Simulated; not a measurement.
# BeSe: a failed or faulty run and its cure

System: BeSe (2 atoms in the cell).
Method of run 1: DFT, PBE, plane waves, PAW, no spin polarisation.

The structure derives from an entry of the Crystallography Open Database. The run did not end well. Text and figures count atoms from 1; the logs count them from 0 in places.

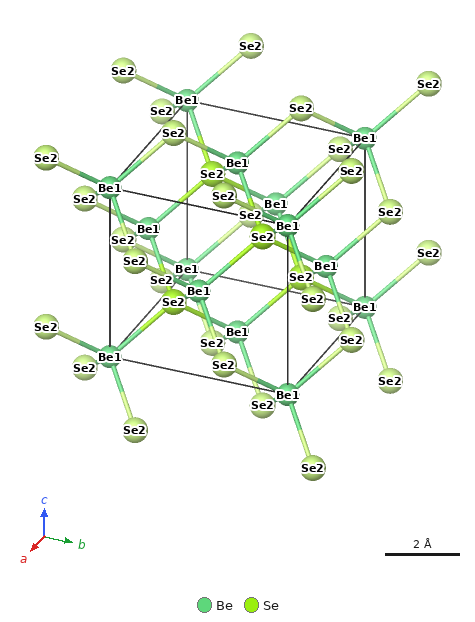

**Figure 1.** The structure (ball-and-stick view of the cell 4 times as large as that of the calculation, set on its symmetry axes, seen at an oblique angle; neighbours outside the cell are drawn fainter; atoms are numbered from 1 in the order of the input). Near neighbours in the crystal (not all of them lie inside the picture): Be has 4 Se at 2.29 Å; Se has 4 Be at 2.29 Å.

Input file, run 1:
```yaml
crystal:
  lattice:
    - [0.0, 2.639608943, 2.639608943]
    - [2.639608943, 0.0, 2.639608943]
    - [2.639608943, 2.639608943, 0.0]
  atoms:
    - { symbol: Be, position: [0.0, 0.0, 0.0] }
    - { symbol: Se, position: [0.25, 0.25, 0.25] }
basis:
  ecutwfc: 420
kpoints:
  mp_grid: { grid: [8, 8, 8] }
hamiltonian:
  xc: pbe
scf:
  occupations: { method: gaussian, width: 0.02 }
  mixing: { algorithm: anderson, beta: 0.95, ndim: 1, preconditioner: none }
  max_iter: 50
output:
  forces: true
  eigenvalues: true
  stress: true
```

Launched with:
```bash
dft run input.yaml --threads 1 --pin off --max-ram 2560MiB --backend cpu --events-out ev --progress --plain --runs-dir out
```

Hardware: 1 thread of Arm Neoverse V2, 24 GiB of memory available, shared host.

Output, shortened to warnings, some set-up lines, iterations and results (run 1):
```
Error: did not converge after 50 iterations: dr2 = 3.65e1 (threshold 1.00e-7), under the density mixer `anderson`; raise `scf.max_iter`, which need not help a stalled SCF, or adjust the mixing (`scf.mixing`) or, under a smearing, its width (`scf.occupations.width`, in either direction: another width is another result); this SCF holds its density and magnetisation to the symmetry operations that …
Basis set: ecut = 420 eV, 725 PW (Γ), exchange–correlation on 50×50×50 points (8 copies of the dense FFT grid, shifted against one another)
Symmetry: 24 space group operations
k-points: 29 of 512 (time reversal used)
Initial density: superposition of atomic densities (neutral atoms: chi_scale 0, normalization atom), corrected by the library's trained network
[...]
SCF iter   1: F=—  HF=-5563.410670 eV  |F-HF|=—  |Δ(HF+E_count)|=         —  Δρ=3.95e-4  dr2=1.98e-5  ethr=1.77e-3  ⟨swp⟩=6.3  Hψ=2310  notcnv=0
SCF iter   2: F=—  HF=-5563.410744 eV  |F-HF|=—  |Δ(HF+E_count)|=   7.32e-5  Δρ=1.70e-4  dr2=1.62e-5  ethr=1.10e-7  ⟨swp⟩=2.0  Hψ=955  notcnv=0
SCF iter   3: F=—  HF=-5563.410749 eV  |F-HF|=—  |Δ(HF+E_count)|=   5.11e-6  Δρ=2.01e-4  dr2=2.34e-5  ethr=8.99e-8  ⟨swp⟩=2.0  Hψ=638  notcnv=0
SCF iter   4: F=—  HF=-5563.410754 eV  |F-HF|=—  |Δ(HF+E_count)|=   5.13e-6  Δρ=2.42e-4  dr2=3.40e-5  ethr=8.99e-8  ⟨swp⟩=2.0  Hψ=638  notcnv=0
SCF iter   5: F=—  HF=-5563.410761 eV  |F-HF|=—  |Δ(HF+E_count)|=   7.01e-6  Δρ=2.87e-4  dr2=4.75e-5  ethr=8.99e-8  ⟨swp⟩=2.0  Hψ=659  notcnv=0
[... 40 lines ...]
SCF iter  46: F=—  HF=-5570.294636 eV  |F-HF|=—  |Δ(HF+E_count)|=    1.37e0  Δρ=1.48e-1  dr2=1.28e1  ethr=8.99e-8  ⟨swp⟩=6.9  Hψ=2393  notcnv=0
SCF iter  47: F=—  HF=-5573.369085 eV  |F-HF|=—  |Δ(HF+E_count)|=    3.07e0  Δρ=1.71e-1  dr2=1.66e1  ethr=8.99e-8  ⟨swp⟩=6.5  Hψ=2212  notcnv=0
SCF iter  48: F=—  HF=-5575.456194 eV  |F-HF|=—  |Δ(HF+E_count)|=    2.09e0  Δρ=1.94e-1  dr2=2.20e1  ethr=8.99e-8  ⟨swp⟩=3.2  Hψ=4366  notcnv=0
SCF iter  49: F=—  HF=-5581.050292 eV  |F-HF|=—  |Δ(HF+E_count)|=    5.59e0  Δρ=2.22e-1  dr2=2.81e1  ethr=8.99e-8  ⟨swp⟩=3.0  Hψ=4006  notcnv=0
SCF iter  50: F=—  HF=-5583.954310 eV  |F-HF|=—  |Δ(HF+E_count)|=    2.90e0  Δρ=2.49e-1  dr2=3.65e1  ethr=8.99e-8  ⟨swp⟩=4.0  Hψ=4669  notcnv=0
Error: did not converge after 50 iterations: dr2 = 3.65e1 (threshold 1.00e-7), under the density mixer `anderson`; raise `scf.max_iter`, which need not help a stalled SCF, or adjust the mixing (`scf.mixing`) or, under a smearing, its width (`scf.occupations.width`, in either direction: another …
```

Question: Diagnose this run and give a change of the input that cures it.

Answer: This input holds a deliberate fault: mixing far too strong (`scf.mixing`). Undamped mixing lets the charge slosh. The run did not converge: “did not converge after 50 iterations: dr2 = 3.65e1 (threshold 1.00e-7), under the density mixer `anderson`; raise `scf.max_iter`, which need not help a stalled SCF, or adjust the mixing (`scf.mixing`) or, under a smearing, its width (`scf.occupations.width`, in either direction: another width is another result) …” Its last values aren't those of a finished run.

A run of the same system that converges differs from this input as follows (lines with − go, lines with + come):
```diff
-  mixing: { algorithm: anderson, beta: 0.95, ndim: 1, preconditioner: none }
-  max_iter: 50
```

Output, shortened to warnings, some set-up lines, iterations and results (run 2):
```
Basis set: ecut = 420 eV, 725 PW (Γ), exchange–correlation on 50×50×50 points (8 copies of the dense FFT grid, shifted against one another)
Symmetry: 24 space group operations
k-points: 29 of 512 (time reversal used)
Initial density: superposition of atomic densities (neutral atoms: chi_scale 0, normalization atom), corrected by the library's trained network
[...]
SCF iter   1: F=—  HF=-5563.410670 eV  |F-HF|=—  |Δ(HF+E_count)|=         —  Δρ=3.95e-4  dr2=1.98e-5  ethr=1.77e-3  ⟨swp⟩=6.3  Hψ=2310  notcnv=0
SCF iter   2: F=—  HF=-5563.410713 eV  |F-HF|=—  |Δ(HF+E_count)|=   4.24e-5  Δρ=3.20e-4  dr2=3.99e-5  ethr=1.10e-7  ⟨swp⟩=2.0  Hψ=872  notcnv=0
SCF iter   3: F=—  HF=-5563.410719 eV  |F-HF|=—  |Δ(HF+E_count)|=   6.19e-6  Δρ=1.47e-4  dr2=4.05e-6  ethr=1.10e-7  ⟨swp⟩=3.0  Hψ=635  notcnv=0
SCF iter   4: F=—  HF=-5563.410736 eV  |F-HF|=—  |Δ(HF+E_count)|=   1.69e-5  Δρ=8.26e-5  dr2=3.92e-6  ethr=2.25e-8  ⟨swp⟩=2.0  Hψ=637  notcnv=0
SCF iter   5: F=—  HF=-5563.410734 eV  |F-HF|=—  |Δ(HF+E_count)|=   1.32e-6  Δρ=3.76e-5  dr2=8.24e-7  ethr=2.18e-8  ⟨swp⟩=2.0  Hψ=490  notcnv=0
SCF iter   6: F=—  HF=-5563.410734 eV  |F-HF|=—  |Δ(HF+E_count)|=   3.51e-7  Δρ=1.39e-5  dr2=1.17e-7  ethr=4.58e-9  ⟨swp⟩=2.9  Hψ=654  notcnv=0
SCF iter   7: F=-5563.410734 eV  HF=-5563.410734 eV  |F-HF|=9.50e-9  |Δ(HF+E_count)|=   5.10e-8  Δρ=3.82e-6  dr2=8.97e-9  ethr=5.56e-10  ⟨swp⟩=3.9  Hψ=1141  notcnv=0
SCF 1 converged in 7 iterations: F = -5563.410734 eV  dr2 = 8.97e-9
SCF converged after 7 iterations
Free energy (F): -5563.410734 eV
Harris-Foulkes:  -5563.410734 eV  (|F-HF|=9.50e-9)
Internal energy: -5563.410734 eV  (E = F + TS)
E sigma→0 (E₀):  -5563.410734 eV
Fermi energy:    7.390888 eV
--- Per-component energies (eV) ---
  E_band       = -397.769000
  E_kinetic    = 137.128596
  E_local      = -2595.271990  (includes V_loc(G=0)·N_el)
  E_nonlocal   = -591.831875
  E_hartree    = 1276.119200
  E_xc         = -123.256700
  E_vxc        = -118.100608  (∫ρ·V_xc dr)
  E_paw        = -1970.558772  (= ΣΔE_a)
  E_vpaw       = 218.073593  (= ΣTr[D̂ρ^β])
  E_aug_tail   = -0.000603  (compensation charges beyond the density's cutoff)
  E_ewald      = -1695.738590
  E_smearing   = -0.000000  (= −TS)
  E_closure    = 0.000000  (closes the sum)
  Σ components = -5563.410734   (vs F -5563.410734, Δ=0.00e0)
--- Forces (eV/Å), atoms counted from 1 ---
  atom   1  Be     0.00000000    -0.00000000     0.00000000
  atom   2  Se    -0.00000000     0.00000000     0.00000000
  max |Σ_I F_I| component: 2.80e-16 eV/Å
--- Stress (GPa, compression-positive) ---
       -3.902368      -0.000000      -0.000000
        0.000000      -3.902368       0.000000
       -0.000000       0.000000      -3.902368
  P = ⅓ Tr σ = -3.9024 GPa (-39.024 kbar)
```

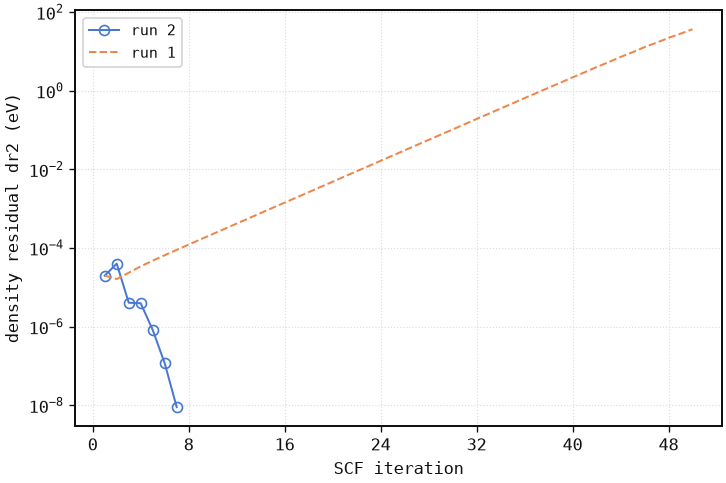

**Figure 2.** Convergence of the two runs: density residual dr2 against the SCF iteration. Run 2 takes 7 iterations in all, and run 1 stops after 50.

The two runs side by side:

| quantity | run 1 | run 2 |
| --- | --- | --- |
| outcome | not converged | converged |
| free energy per atom (eV) | – | −2781.7054 |
| gap on the mesh (eV) | – | 2.79 |
| pressure (GPa) | – | −3.90 |
| volume per atom (Å³) | – | 18.39 |
| largest force (eV/Å) | – | 0.000 |
| SCF iterations | – | 7 |
| irreducible k-points | – | 29 |
| plane waves at Γ | – | 725 |
| wall time (shared host) | 10 s | 1.4 s |
